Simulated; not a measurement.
```
Si O
1.0
     9.03849    0.00000    0.00000
     0.00000   10.11648    0.00000
     0.00000    0.00000    8.92485
Si O
16 32
Direct
  0.16976 0.86470 0.90783
  0.66976 0.36470 0.90783
  0.33024 0.86470 0.59217
  0.83024 0.36470 0.59217
  0.16976 0.13530 0.09217
  0.66976 0.63530 0.09217
  0.33024 0.13530 0.40783
  0.83024 0.63530 0.40783
  0.33024 0.36470 0.90783
  0.83024 0.86470 0.90783
  0.33024 0.63530 0.09217
  0.83024 0.13530 0.09217
  0.16976 0.36470 0.59217
  0.66976 0.86470 0.59217
  0.16976 0.63530 0.40783
  0.66976 0.13530 0.40783
  0.32193 0.50000 0.00000
  0.82193 0.00000 0.00000
  0.25000 0.61468 0.25000
  0.75000 0.11468 0.25000
  0.17807 0.50000 0.50000
  0.67807 0.00000 0.50000
  0.00000 0.67593 0.37995
  0.50000 0.17593 0.37995
  0.25000 0.11468 0.25000
  0.75000 0.61468 0.25000
  0.25000 0.38532 0.75000
  0.75000 0.88532 0.75000
  0.17807 0.00000 0.00000
  0.67807 0.50000 0.00000
  0.25000 0.88532 0.75000
  0.75000 0.38532 0.75000
  0.25000 0.25000 0.00000
  0.75000 0.75000 0.00000
  0.00000 0.82407 0.87995
  0.50000 0.32407 0.87995
  0.00000 0.32407 0.62005
  0.50000 0.82407 0.62005
  0.00000 0.17593 0.12005
  0.50000 0.67593 0.12005
  0.32193 0.00000 0.50000
  0.82193 0.50000 0.50000
  0.25000 0.75000 0.00000
  0.75000 0.25000 0.00000
  0.25000 0.25000 0.50000
  0.75000 0.75000 0.50000
  0.25000 0.75000 0.50000
  0.75000 0.25000 0.50000
```

Space group Cmce; a cell that goes back to a database of computed crystals (as listed there, or changed since), not necessarily the ambient phase.

Computed with DFT LDA, scalar-relativistic, plane waves, PAW.

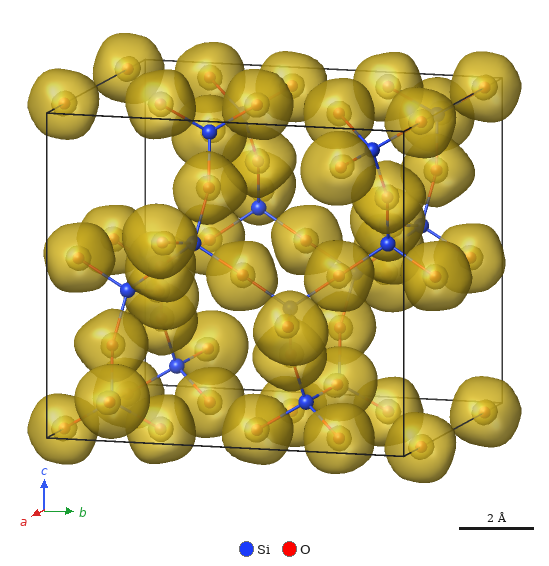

SiO2. Isosurface of the ELF at 0.65 (yellow), seen slightly off an axis. Only the valence region is drawn (cores and ρ < 0.01 e/Å³ removed). Sticks mark near contacts.

Core electrons are frozen (PAW), and the valence fields are smoothed inside the atomic spheres.

> Identify the bonds, lone pairs and shells in this picture.

The ELF exceeds this value in 32 regions on O in which the atom's valence shell and bonds are merged, counted in one cell of 48 atoms. Regions shared between cells count once. Along the contacts the grid gives the following. Si–O (1.60 Å): the ELF peaks at about 0.85 between the atoms: a short, strongly polar bond.

> Does the calculation make it a metal, or give it a gap?

It is gapped, with a Kohn–Sham gap of 5.4 eV on the k-point mesh, an upper bound to the gap of this method.

Cost: the LDA cell relaxation behind this (24 atoms in its input) took 5.1 min of wall time on 4 threads of Intel Xeon at 2.5 GHz (Skylake/Cascade Lake), with a peak memory of 1.4 GiB. The command was `dft run input.yaml --threads 4 --pin off --max-ram 10240MiB --backend cpu --events-out ev --progress --plain --runs-dir out`. The host was shared, and the program was a development build.
